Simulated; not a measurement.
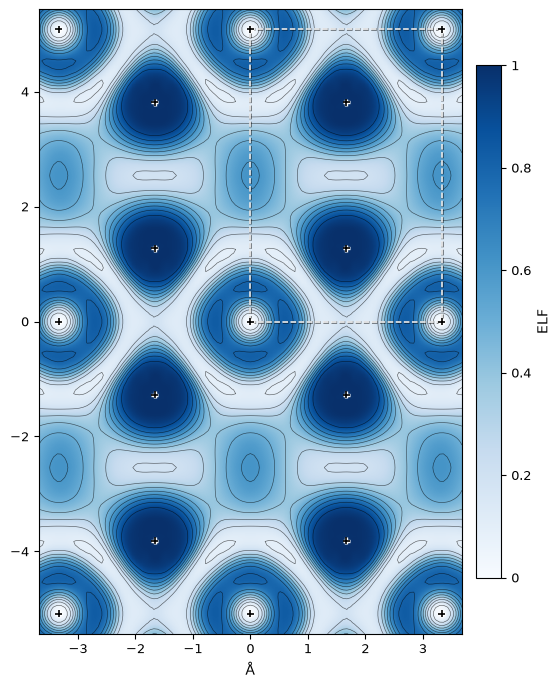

The ELF on a plane through atoms (crosses mark nuclei in the plane).

These are results of an electronic-structure code, DFT r2SCAN, scalar-relativistic, plane waves, PAW, not measurements.

Candidates:
A. Cd, a = 3.22 Å, b = 3.22 Å, c = 7.35 Å, α = 90.00°, β = 90.00°, γ = 120.00°. Space group R-3m; a structure from a database of computed crystals, not necessarily the ambient phase.
B. ZrH, a = 3.33 Å, b = 3.33 Å, c = 5.08 Å, α = 90.00°, β = 90.00°, γ = 90.00°. Space group P4₂/mmc; changed on purpose from its base cell (functional r2SCAN, strained and moved within the space group); computed pressure about −8 GPa in this cell.

Q: Which system is this?

A: Candidate B: ZrH on the (100) plane of the conventional cell, which holds Zr and H. Zr–H (2.10 Å): the ELF climbs to about 1 towards the hydrogen.

Cost: of two timed runs behind this (r2SCAN single point), the shorter took 35 s of wall time and the longer 38 s, on one thread (processor not recorded). The program was a development build.
